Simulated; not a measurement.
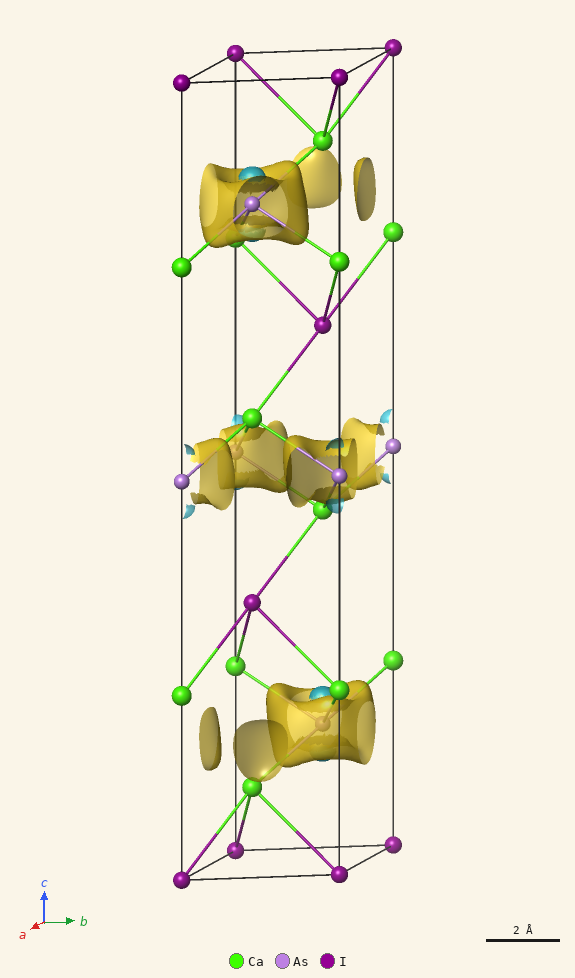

The picture shows: Ca₂AsI. Where the hole sits when 0.1 electron is taken from the 4-atom cell of the calculation (uniform compensating background, atoms fixed); the change of density for each carrier, counted positive where the carrier is: yellow surfaces at +0.02 and cyan ones at −0.02 1/Å³, in the conventional cell seen slightly off an axis (the regions close to the nuclei are left out). Cores are masked to 1.0 Å (Ca), 0.8 Å (As) and 0.9 Å (I).

Space group R-3m; the calculation finds a residual pressure of about −3 GPa at this fixed cell.

The calculation used DFT LDA, scalar-relativistic, plane waves, PAW.

Core electrons are frozen (PAW), so the fields are smoothed inside the atomic spheres.

```
Ca As I
1.0
     4.39700    0.00000    0.00000
    -2.19850    3.80791    0.00000
     0.00000    0.00000   22.29000
Ca As I
6 3 3
Direct
  0.66667 0.33333 0.56463
  0.33333 0.66667 0.89797
  0.00000 0.00000 0.23130
  0.00000 0.00000 0.76870
  0.66667 0.33333 0.10203
  0.33333 0.66667 0.43537
  0.66667 0.33333 0.83333
  0.00000 0.00000 0.50000
  0.33333 0.66667 0.16667
  0.66667 0.33333 0.33333
  0.33333 0.66667 0.66667
  0.00000 0.00000 0.00000
```

**Where does the doped charge go?**

Summed over atomic cells sized by the Bader volumes, the hole divides as As about 55 %, Ca about 25 % and I about 20 %; the most favoured element is As, which fills 35 % of the volume. Over the whole cell, outside the cores, it is densest 0.9 Å from an arsenic nucleus. The counter-flow of charge adds up to under 0.1 e for each carrier. These are shares of the net change, screening included; the states that take the carrier can be more concentrated.

Run times: 120 s (hole) and 120 s (base cell), on 1 thread of Arm Neoverse N1, with other jobs on the host.
